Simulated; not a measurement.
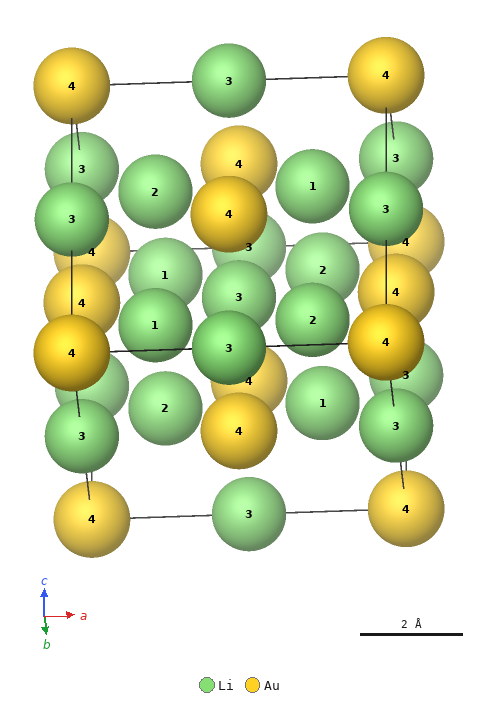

Figure 1. The input geometry (spheres-only view of the cell 4 times as large as that of the calculation, set on its symmetry axes, seen at an oblique angle; atoms are numbered from 1 in the order of the input). An atom can appear more than once, as a periodic image.

Li₃Au: geometry relaxation

- system: Li₃Au (Fm-3m, 4 atoms in the cell)
- method: DFT PBEsol, scalar-relativistic, plane waves, PAW, no spin polarisation

The structure derives from an entry of the Crystallography Open Database. It belongs to a series of runs on one base structure; here: cell and atoms relaxed tightly for response. Figures and captions count atoms from 1; the log counts them from 0 in places.

**What the program printed**
```
Engine: dft, aarch64-unknown-linux-gnu
Pseudopotentials: kind: paw
Pseudopotential: Li, paw, valence charge 3, recommended cutoff 420 eV (normal), Li.paw
Pseudopotential: Au, paw, valence charge 19, recommended cutoff 420 eV (normal), Au.paw
Functional definition: PBEsol
  exchange = pbesol_x
  correlation = pbesol_c
Crystal: 4 atoms, lattice volume = 60.113 Å³
Basis set: ecut = 420 eV, 1211 PW (Γ), exchange–correlation on 60×60×60 points (8 copies of the dense FFT grid, shifted against one another)
Bands: 18, of which v1, the nominal top of the filled ones, is band 14 counted from 1 (13 counted from 0)
Symmetry: 48 space group operations
Space group: Fm-3m (ITA 225), of the structure as read, at distance tolerance 3.9e-5 Å
k-points: 72 of 1728
Non-local potential: Li, projectors of the file, l = 0: 3, l = 1: 2, l = 2: 1
Non-local potential: Au, projectors of the file, l = 0: 3, l = 1: 2, l = 2: 2, l = 3: 1
PAW form: soft (Blöchl's): semilocal exchange-correlation on the pseudo side does not see the compensation charge
PAW frozen core: Au, regenerated for the run's functional, and the local potential with it (the file was generated under x = pbe(κ = 0.804, μ = 0.2195149727645171), c = pbe(β = 0.06672455060314922))
PAW one-centre angular grid: Li, 110 points (default); XC on 64 Gauss nodes
PAW one-centre angular grid: Au, 590 points (default); XC on 64 Gauss nodes
Initial density: superposition of atomic densities (neutral atoms: chi_scale 0, normalization atom), corrected by the library's trained network
Initial wavefunctions: pseudopotential atomic-orbital guess
Functional: x = pbesol(κ = 0.804, μ = 0.12345679012345678), c = pbesol(β = 0.046)
SCF iter   1: F=—  HF=-13617.616385 eV  |F-HF|=—  |Δ(HF+E_count)|=         —  Δρ=3.42e-3  dr2=5.39e-3  ethr=1.77e-3  ⟨swp⟩=3.4  Hψ=5219  notcnv=0
preconditioner: auto → Kerker (q_TF=auto, 2.402 Å⁻¹)  [metal: Δε(μ)=0.043 eV  Ē_g=7.506 eV  σ=0.150 eV  W_gap=0.07  n_scr=14 (ndim 8)  ℏωp=17.9 eV  f_vac=0.000  D(μ)=1.34/eV (n_scr^D=8)]
SCF iter   2: F=—  HF=-13617.613795 eV  |F-HF|=—  |Δ(HF+E_count)|=   2.59e-3  Δρ=1.34e-3  dr2=5.11e-4  ethr=1.93e-5  ⟨swp⟩=2.8  Hψ=2609  notcnv=0
SCF iter   3: F=—  HF=-13617.613295 eV  |F-HF|=—  |Δ(HF+E_count)|=   5.00e-4  Δρ=3.87e-4  dr2=8.66e-5  ethr=1.83e-6  ⟨swp⟩=2.0  Hψ=1871  notcnv=0
SCF iter   4: F=—  HF=-13617.613248 eV  |F-HF|=—  |Δ(HF+E_count)|=   4.70e-5  Δρ=1.38e-4  dr2=2.35e-5  ethr=3.09e-7  ⟨swp⟩=2.0  Hψ=2025  notcnv=0
SCF iter   5: F=—  HF=-13617.613240 eV  |F-HF|=—  |Δ(HF+E_count)|=   7.95e-6  Δρ=3.71e-5  dr2=1.17e-6  ethr=8.38e-8  ⟨swp⟩=2.0  Hψ=1485  notcnv=0
SCF iter   6: F=-13617.613239 eV  HF=-13617.613239 eV  |F-HF|=1.30e-8  |Δ(HF+E_count)|=   3.22e-7  Δρ=7.32e-6  dr2=3.74e-8  ethr=3.57e-10  ⟨swp⟩=5.9  Hψ=7833  notcnv=0
the search or the solves at the SCF's close seem to have found levels that the self-consistency loop had missed (the run counts 1). By its estimate they hold under 1e-12 electrons; where the run keeps them, the occupations were computed again with them
SCF 1 converged in 6 iterations: F = -13617.613239 eV  dr2 = 3.74e-8
  greatest PAW one-centre occupation: 1.001 electrons in one spin orbital (limit 2), on the Au atom at site 3 (counted from 0), in its partial waves of l = 0
relax step   1: F+E_penalty+E_count = -13617.61323938 eV  Δ(F+E_penalty+E_count) = +0.000e0 eV  max|allowed force component| = 1.735e-17 eV/Å  Δτ_max = 0.0000 Å  P = +0.044 GPa  Ω = 60.113 Å³  (6 SCF iters, dr2 threshold 1.00e-7 eV, accepted)
Crystal: 4 atoms, lattice volume = 60.192 Å³
Basis set: ecut = 420 eV, 1243 PW (Γ), exchange–correlation on 60×60×60 points (8 copies of the dense FFT grid, shifted against one another)
Initial density: handed on by an earlier stage of this run
Initial wavefunctions: those handed on with the density
iter 1 solved again at ethr=8.06e-8 eV; its pass at ethr=3.10e-3 eV (dr2=2.26e-5 eV) is discarded
SCF iter   1: F=—  HF=-13617.613273 eV  |F-HF|=—  |Δ(HF+E_count)|=         —  Δρ=1.55e-4  dr2=2.97e-5  ethr=8.06e-8  ⟨swp⟩=2.0  Hψ=5932  notcnv=0
preconditioner: auto → Kerker (q_TF=auto, 2.402 Å⁻¹)  [metal: Δε(μ)=0.040 eV  Ē_g=7.529 eV  σ=0.150 eV  W_gap=0.07  n_scr=14 (ndim 8)  ℏωp=17.9 eV  f_vac=0.000  D(μ)=1.34/eV (n_scr^D=8)]
SCF iter   2: F=—  HF=-13617.613254 eV  |F-HF|=—  |Δ(HF+E_count)|=   1.97e-5  Δρ=6.44e-5  dr2=4.31e-6  ethr=8.06e-8  ⟨swp⟩=2.0  Hψ=1592  notcnv=0
SCF iter   3: F=—  HF=-13617.613242 eV  |F-HF|=—  |Δ(HF+E_count)|=   1.21e-5  Δρ=2.68e-5  dr2=5.70e-7  ethr=1.54e-8  ⟨swp⟩=2.2  Hψ=1629  notcnv=0
SCF iter   4: F=—  HF=-13617.613241 eV  |F-HF|=—  |Δ(HF+E_count)|=   1.91e-7  Δρ=5.33e-6  dr2=2.02e-8  ethr=2.04e-9  ⟨swp⟩=2.0  Hψ=2259  notcnv=0
SCF iter   5: F=-13617.613241 eV  HF=-13617.613241 eV  |F-HF|=4.18e-10  |Δ(HF+E_count)|=   3.94e-9  Δρ=1.34e-6  dr2=1.24e-9  ethr=1.74e-11  ⟨swp⟩=6.3  Hψ=6318  notcnv=0
SCF 2 converged in 5 iterations: F = -13617.613241 eV  dr2 = 1.24e-9
relax step   2: F+E_penalty+E_count = -13617.61324145 eV  Δ(F+E_penalty+E_count) = -2.071e-6 eV  max|allowed force component| = 9.483e-17 eV/Å  Δτ_max = 0.0000 Å  P = -0.004 GPa  Ω = 60.192 Å³  energy of the carried Pulay correction = -7.687e-6 eV  (5 SCF iters, dr2 threshold 4.86e-9 eV, accepted)
Initial wavefunctions: pseudopotential atomic-orbital guess (no wavefunctions were taken with the density)
iter 1 solved again at ethr=3.58e-8 eV; its pass at ethr=3.10e-3 eV (dr2=1.00e-5 eV) is discarded
SCF iter   1: F=—  HF=-13617.613268 eV  |F-HF|=—  |Δ(HF+E_count)|=         —  Δρ=5.11e-5  dr2=3.59e-8  ethr=3.58e-8  ⟨swp⟩=3.0  Hψ=8775  notcnv=0
preconditioner: auto → Kerker (q_TF=auto, 2.402 Å⁻¹)  [metal: Δε(μ)=0.040 eV  Ē_g=7.525 eV  σ=0.150 eV  W_gap=0.07  n_scr=14 (ndim 8)  ℏωp=17.9 eV  f_vac=0.000  D(μ)=1.34/eV (n_scr^D=8)]
SCF iter   2: F=—  HF=-13617.613248 eV  |F-HF|=—  |Δ(HF+E_count)|=   1.96e-5  Δρ=2.59e-5  dr2=8.89e-9  ethr=1.28e-10  ⟨swp⟩=2.0  Hψ=2063  notcnv=0
SCF iter   3: F=—  HF=-13617.613248 eV  |F-HF|=—  |Δ(HF+E_count)|=   2.54e-7  Δρ=1.03e-6  dr2=2.20e-10  ethr=3.18e-11  ⟨swp⟩=2.2  Hψ=1613  notcnv=0
SCF iter   4: F=—  HF=-13617.613248 eV  |F-HF|=—  |Δ(HF+E_count)|=  2.86e-10  Δρ=2.19e-7  dr2=4.28e-11  ethr=1.00e-12  ⟨swp⟩=2.4  Hψ=2225  notcnv=0
SCF iter   5: F=—  HF=-13617.613248 eV  |F-HF|=—  |Δ(HF+E_count)|=  7.28e-12  Δρ=8.15e-8  dr2=6.37e-12  ethr=1.00e-12  ⟨swp⟩=1.0  Hψ=1296  notcnv=0
SCF iter   6: F=-13617.613248 eV  HF=-13617.613248 eV  |F-HF|=7.28e-12  |Δ(HF+E_count)|=  1.27e-11  Δρ=2.56e-8  dr2=2.41e-13  ethr=1.00e-12  ⟨swp⟩=4.9  Hψ=4564  notcnv=0
SCF 3 converged in 6 iterations: F = -13617.613248 eV  dr2 = 2.41e-13
relax step   3: F+E_penalty+E_count = -13617.61324782 eV  Δ(F+E_penalty+E_count) = -6.368e-6 eV  max|allowed force component| = 1.087e-16 eV/Å  Δτ_max = 0.0000 Å  P = -0.004 GPa  Ω = 60.192 Å³  stress off target by 4.27e-3 GPa  SCF on the basis re-selected at this cell (its energy is not comparable with the rows above)  (6 SCF iters)
```

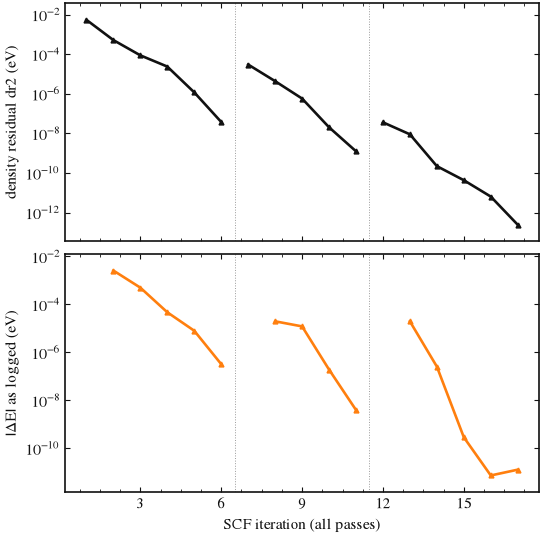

Figure 2. Convergence of the self-consistent field: density residual dr2 and size of the energy change against the SCF iteration. The dotted lines part the SCF passes of the relaxation: geometry steps, rejected trials and re-solves on a re-selected basis. The passes take 6, 5 and 6 iterations.

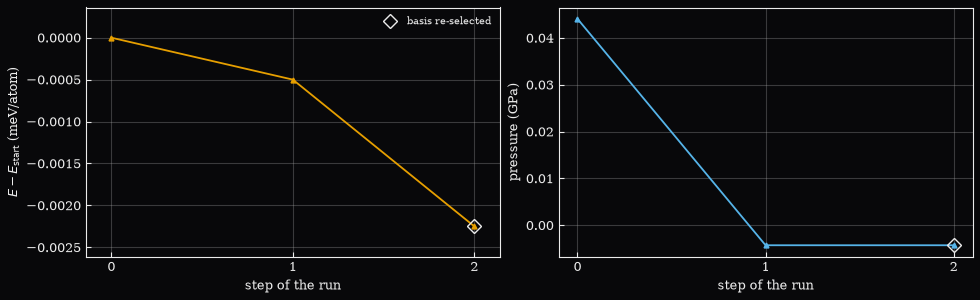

Figure 3. Progress of the relaxation, step by step (the first geometry is step 0 here and step 1 in the log). After 1 geometry step the energy has fallen by next to nothing (0.0 meV per atom). All forces vanish by symmetry, so only the cell relaxes. The pressure goes from 0.04 to 0.00 GPa. The atoms keep their places relative to the cell (all moves are under 0.005 Å). Cell: a = b = c 6.218 → 6.221 Å (0.0 %). Volume +0.1 %. The space group stays Fm-3m (No. 225). A last SCF at the same geometry on a re-selected plane-wave basis shifts the energy by next to nothing (0.0 meV per atom).

```
basis re-selected at this cell: Δ(F+E_penalty+E_count) = -6.368e-6 eV, ΔP = -0.000 GPa vs the last step (what re-selecting the basis moved, of the pressure what is left beyond the Pulay correction that the steps carried, after the strain that the cell walked since its last selection, with what the two solves' SCF thresholds leave and, on support functions, any second-order correction that the steps lacked; it is no measure of the basis error at this ecutwfc). This SCF's stress stands 4.27e-3 GPa from its target on what of the cell is left free (relax.cell.stress_tol is 1.00e-2 GPa) and its largest allowed force component is 1.09e-16 eV/Å (relax.f_tol is 1.00e-3 eV/Å): within both
SCF converged after 6 iterations
Free energy (F): -13617.613248 eV
Harris-Foulkes:  -13617.613248 eV  (|F-HF|=7.28e-12)
Internal energy: -13617.514753 eV  (E = F + TS)
E sigma→0 (E₀):  -13617.564000 eV
Entropy (-TS):   -0.098495 eV (-24.624 meV/atom)
Fermi energy:    7.311220 eV
--- Per-component energies (eV) ---
  E_band       = -674.836825
  E_kinetic    = 671.922903
  E_local      = -3217.318722  (includes V_loc(G=0)·N_el)
  E_nonlocal   = -24.243783
  E_hartree    = 1304.706317
  E_xc         = -258.800919
  E_vxc        = -316.378219  (∫ρ·V_xc dr)
  E_paw        = -9623.800967  (= ΣΔE_a)
  E_vpaw       = -398.233054  (= ΣTr[D̂ρ^β])
  E_aug_tail   = 0.001402  (compensation charges beyond the density's cutoff)
  E_ewald      = -2470.290464
  E_core_change = 0.309479  (= ΣΔE_core)
  E_smearing   = -0.098495  (= −TS)
  E_closure    = 0.000000  (closes the sum)
  Σ components = -13617.613248   (vs F -13617.613248, Δ=0.00e0)
--- Forces (eV/Å), atoms counted from 1 ---
  atom   1  Li    -0.00000000    -0.00000000     0.00000000
  atom   2  Li     0.00000000     0.00000000    -0.00000000
  atom   3  Li     0.00000000    -0.00000000    -0.00000000
  atom   4  Au    -0.00000000     0.00000000     0.00000000
  max |Σ_I F_I| component: 9.25e-18 eV/Å
--- Stress (GPa, compression-positive) ---
       -0.004273       0.000000       0.000000
        0.000000      -0.004273       0.000000
        0.000000       0.000000      -0.004273
  P = ⅓ Tr σ = -0.0043 GPa (-0.043 kbar)
--- Band table (eV; the first three rows and the last of 72) ---
  k-point 0: bands = ["-98.4332", "-49.7989", "-49.7989", "-49.7989", "-38.3784", "-37.7990", "-37.7832", "1.2380", "2.7654", "2.7654", "2.7654", "3.1603", "3.1603", "11.3928", "11.3928", "11.3928", "13.3183", "13.3183"]
  k-point 1: bands = ["-98.4332", "-49.7989", "-49.7989", "-49.7989", "-38.3783", "-37.7988", "-37.7835", "1.3012", "2.7712", "2.7805", "2.7805", "3.1525", "3.1525", "10.5868", "11.2812", "11.2812", "13.4625", "13.4625"]
  k-point 2: bands = ["-98.4332", "-49.7990", "-49.7989", "-49.7989", "-38.3779", "-37.7981", "-37.7844", "1.4836", "2.7958", "2.8149", "2.8149", "3.1397", "3.1397", "9.2275", "11.0446", "11.0446", "13.2598", "13.2598"]
  k-point 71: bands = ["-98.4332", "-49.7993", "-49.7993", "-49.7991", "-38.3760", "-37.7917", "-37.7917", "2.7558", "2.9597", "2.9790", "2.9790", "3.2729", "3.9191", "6.6803", "6.6803", "7.3852", "13.1543", "15.1176"]
--- Relaxed structure (2 steps of the walk, 2 accepted, 1 SCFs on fresh bases) ---
  F+E_penalty+E_count = -13617.61324782 eV   max|allowed force component| = 1.087e-16 eV/Å   (the final SCF, on the basis selected at the relaxed cell)
  cell:  # Å, volume = 60.1920 Å³
    - [-4.585834829606032e-34, 3.1105439991976884, 3.1105439991976884]
    - [3.1105439991976884, -2.5476860164477963e-35, 3.1105439991976884]
    - [3.1105439991976884, 3.1105439991976884, -2.5476860164477963e-35]
  atoms:
    - { symbol: Li, position: [0.24999999999999997, 0.24999999999999997, 0.24999999999999997] }
    - { symbol: Li, position: [0.75, 0.75, 0.75] }
    - { symbol: Li, position: [0.49999999999999994, 0.49999999999999994, 0.49999999999999994] }
    - { symbol: Au, position: [6.291106911832106e-36, 2.4680496346418256e-35, -1.1291730354570437e-36] }
```

**Trajectory as extended XYZ (Å, eV, eV/Å), 3 frames, from step=1 to step=3**
```
4
Lattice="0.0000 3.1092 3.1092 3.1092 0.0000 3.1092 3.1092 3.1092 0.0000" Properties=species:S:1:pos:R:3:forces:R:3 step=1 energy=-13617.61324 pressure_GPa=0.04
Li    1.5546    1.5546    1.5546    0.0000   0.0000   0.0000
Li    4.6638    4.6638    4.6638    0.0000   0.0000   0.0000
Li    3.1092    3.1092    3.1092    0.0000   0.0000   0.0000
Au    0.0000    0.0000    0.0000    0.0000   0.0000   0.0000
4
Lattice="0.0000 3.1105 3.1105 3.1105 0.0000 3.1105 3.1105 3.1105 0.0000" Properties=species:S:1:pos:R:3:forces:R:3 step=2 energy=-13617.61324 pressure_GPa=-0.00
Li    1.5553    1.5553    1.5553    0.0000   0.0000   0.0000
Li    4.6658    4.6658    4.6658    0.0000   0.0000   0.0000
Li    3.1105    3.1105    3.1105    0.0000   0.0000   0.0000
Au    0.0000    0.0000    0.0000    0.0000   0.0000   0.0000
4
Lattice="0.0000 3.1105 3.1105 3.1105 0.0000 3.1105 3.1105 3.1105 0.0000" Properties=species:S:1:pos:R:3:forces:R:3 step=3 energy=-13617.61325 pressure_GPa=-0.00
Li    1.5553    1.5553    1.5553    0.0000   0.0000   0.0000
Li    4.6658    4.6658    4.6658    0.0000   0.0000   0.0000
Li    3.1105    3.1105    3.1105    0.0000   0.0000   0.0000
Au    0.0000    0.0000    0.0000    0.0000   0.0000   0.0000
```

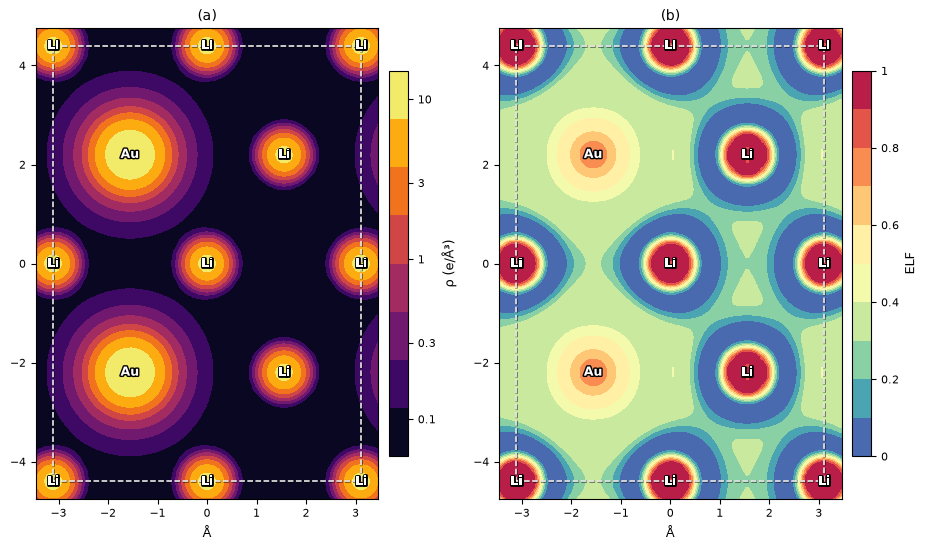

Figure 4. (a) valence charge density (pseudo); (b) ELF on the (101) plane of the conventional cell. The section cuts through Li and Au sites. Li–Au (2.69 Å): ρ is about 0.24 e/Å³ halfway; the ELF is about 0.35 at the midpoint (a largely ionic contact). Li–Li (2.69 Å): the density is about 0.06 e/Å³ at the midpoint; the ELF is about 0.20 at the midpoint; no localised pair between them. Away from the nuclei the density in this plane falls to 0.06 e/Å³ at its lowest. The strong features right at Li and Au lie inside the PAW spheres (semicore, d or f shells) and say nothing about bonding. In a PAW calculation such maps are meaningful between the atoms, not at the nuclei.

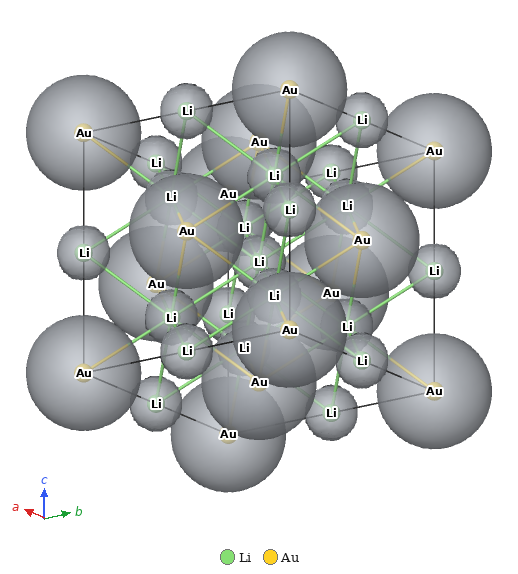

Figure 5. Isosurface of the valence pseudo-density at 0.2 e/Å³ (grey), seen at an oblique angle. Sticks mark near contacts. The outline is the cell set on symmetry axes. At this value the density breaks into separate islands; it holds about 85 % of the electrons treated as valence (semicore included). It is pinched off along the Li–Au (2.69 Å) and Li–Li (2.69 Å) contacts. On the grid the lowest density along these lines, outside the cores, is 0.12 e/Å³ (Li–Au, 2.69 Å) and 0.06 e/Å³ (Li–Li, 2.69 Å).

This output came from the following input.

**Input**
```yaml
crystal:
  lattice:
    - [0.0, 3.1091867094, 3.1091867094]
    - [3.1091867094, 0.0, 3.1091867094]
    - [3.1091867094, 3.1091867094, 0.0]
  atoms:
    - { symbol: Li, position: [0.25, 0.25, 0.25] }
    - { symbol: Li, position: [0.75, 0.75, 0.75] }
    - { symbol: Li, position: [0.5, 0.5, 0.5] }
    - { symbol: Au, position: [0.0, 0.0, 0.0] }
basis:
  ecutwfc: 420
kpoints:
  mp_grid: { grid: [12, 12, 12] }
hamiltonian:
  xc: pbesol
scf:
  occupations: { method: fermi_dirac, width: 0.15 }
output:
  forces: true
  stress: true
  eigenvalues: true
  write_density: true
  write_potential: true
  elf: true
  volumetric_format: npy
relax:
  adjacent_minimum: "off"
  f_tol: 0.001
  max_steps: 60
  cell: { stress_tol: 0.01 }
```

Launch command:
```bash
dft run input.yaml --threads 1 --pin off --max-ram 3072MiB --backend cpu --events-out ev --progress --plain --runs-dir out
```

**Summary**

| quantity | value |
| --- | --- |
| outcome | converged |
| space group (tolerance 0.01 Å) | Fm-3m (225) |
| electrons treated | 28 |
| free energy | −13617.6132 eV |
| Fermi energy | 7.311 eV |
| gap on the k-point mesh | none (metallic) |
| pressure | 0.00 GPa |
| final volume | 60.19 Å³ |
| largest force (length of the vector) at the end | under 0.001 eV/Å |
| final cell | a = 4.399 Å, b = 4.399 Å, c = 4.399 Å, α = 60.00°, β = 60.00°, γ = 60.00° |
| hardware | 1 thread of Arm Neoverse V1, 24 GiB of memory available, shared host |
| wall time | 14 s |
| peak memory | 0.37 GiB |

Results are sensitive to the k-point mesh. Spin–orbit coupling is left out, which matters for Au.
